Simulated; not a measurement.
```cif
data_structure
_symmetry_space_group_name_H-M 'P 1'
_symmetry_Int_Tables_number 1
_cell_length_a 4.3761
_cell_length_b 4.3761
_cell_length_c 5.7855
_cell_angle_alpha 90.000
_cell_angle_beta 90.000
_cell_angle_gamma 90.000
_cell_volume 110.80
loop_
_atom_site_label
_atom_site_type_symbol
_atom_site_fract_x
_atom_site_fract_y
_atom_site_fract_z
_atom_site_occupancy
Ba1 Ba 0.00000 0.00000 0.00000 1
Pd1 Pd 0.00000 0.50000 0.50000 1
Pd2 Pd 0.50000 0.00000 0.50000 1
As1 As 0.50000 0.50000 0.27529 1
As2 As 0.50000 0.50000 0.72471 1
```

Space group P4/mmm; a structure from a database of computed crystals, not necessarily the ambient phase; not relaxed (largest force 0.6 eV/Å); computed pressure about 2 GPa in this cell.

Theory: Kohn-Sham DFT of a periodic cell, PBE, built-in PAW.

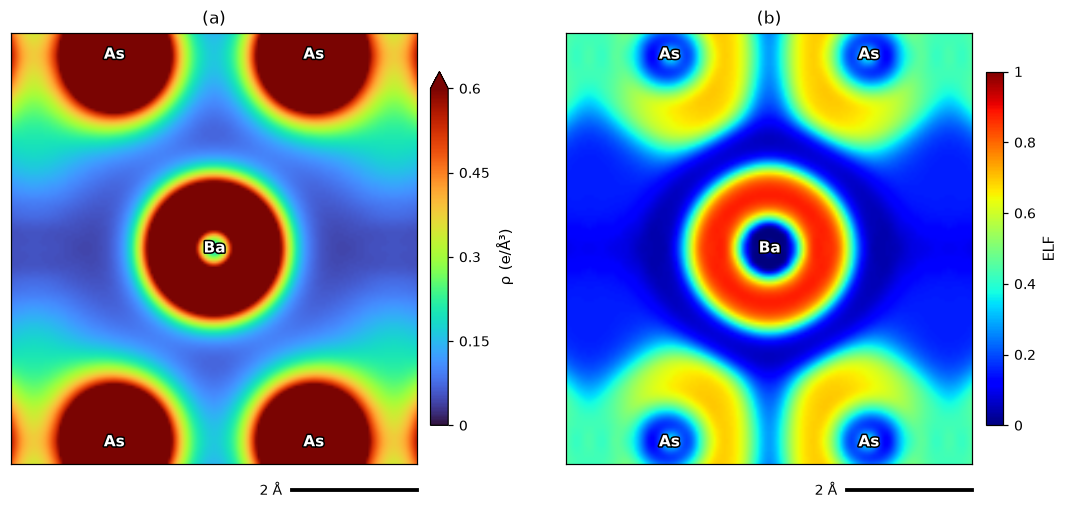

BaAs2Pd2. (a) valence pseudo-density; (b) ELF on the (110) plane of the conventional cell.

Q: What does the map show?

A: The plane passes through Ba and As nuclei.
Ba–As (3.48 Å): ρ is about 0.1 e/Å³ halfway; the ELF is about 0.10 at the midpoint: no localised pair shows between them.
Between the atoms the lowest density in this plane is 0.04 e/Å³.
The features right at Ba lie inside the PAW spheres, where the map follows smoothed inner orbitals and isn't to be read closely.

Cost: the PBE single point behind this (5 atoms in its input) took 3.7 s of wall time on 2 threads of Intel Xeon 6975P-C (Granite Rapids), with a peak memory of 0.51 GiB. The command was `dft run input.yaml --threads 2 --pin off --max-ram 5632MiB --backend cpu --events-out ev --progress --plain --runs-dir out`. The host was shared with other jobs. The program was a development build.
